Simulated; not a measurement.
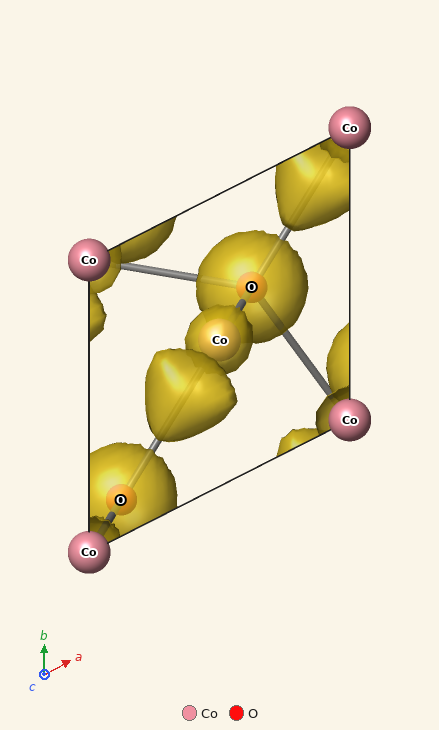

*CoO. Density of the Kohn–Sham states from +1.0 to +1.6 eV about the valence-band maximum (the bottom of the conduction band), scaled to one electron a cell: yellow surface at 0.04 1/Å³, in the calculation cell seen along the c axis.*

Space group R3m; the calculation finds a residual pressure of about 10 GPa at this fixed cell; spin-polarised. Net moment 0.0 μB in the 4-atom cell of the calculation; not all magnetic orders were tried. Effective Hubbard U: 3.3 eV on Co d. The cell comes from a database of computed structures, not from a measurement.

All numbers below come from DFT PBE+U, scalar-relativistic, plane waves, PAW.

In a PAW calculation such maps are meaningful between the atoms, not at the nuclei.

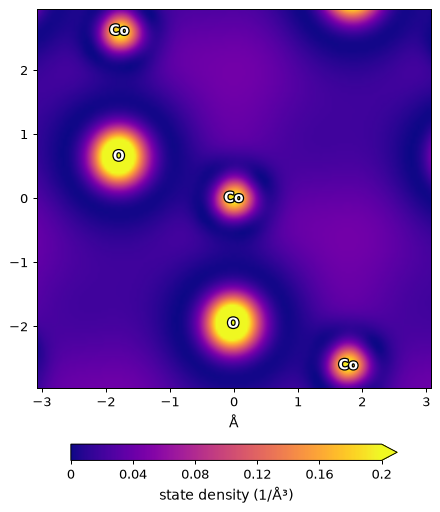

The same field as a map on the (11̄0) plane of the calculation cell.

Describe these states.

Löwdin projections on the PAW files' atomic orbitals give Co 4s (65 %) and O 2s (30 %). In space (atomic cells sized by Bader volumes) the density divides as O about 50 % and Co about 50 %. It nearly vanishes midway along the shortest Co–O contact. Up and down spins contribute about equally.

The run took 3.7 min on 2 threads of Arm Neoverse N1 (shared host), peak memory 2.3 GiB.
